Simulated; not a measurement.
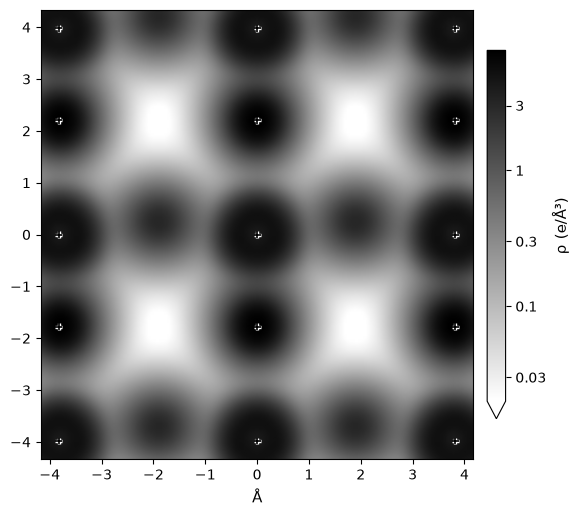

The valence pseudo-density on a plane through atoms (crosses mark nuclei in the plane).

The calculation used DFT r2SCAN, scalar-relativistic, plane waves, PAW.

Candidates:
A. GaN, a = 3.18 Å, b = 3.18 Å, c = 5.18 Å, α = 90.00°, β = 90.00°, γ = 120.00°. Space group P3m1; changed on purpose from its base cell (atom 3 (N) moved by (+0.000, +0.100) A along y and z); not relaxed (largest force 1.6 eV/Å).
B. Nb2O5, a = 12.89 Å, b = 3.82 Å, c = 3.98 Å, α = 90.00°, β = 90.70°, γ = 90.00°. Space group C2/m; a cell that goes back to a database of computed crystals (as listed there, or changed since), not necessarily the ambient phase.

Which candidate gave the map?

Answer. Candidate B: Nb2O5 on the (100) plane of the conventional cell, which holds Nb and O. Nb–O (1.77 Å): ρ is about 1.5 e/Å³ halfway.

Wall times: r2SCAN single point (4 atoms), 10 s on 2 threads of virtual AMD Turin (Zen 5); r2SCAN cell relaxation (7 atoms), 79 s on 2 threads of Arm Neoverse V2. This isn't a like-for-like benchmark. The hosts were shared with other jobs. The program was a development build.
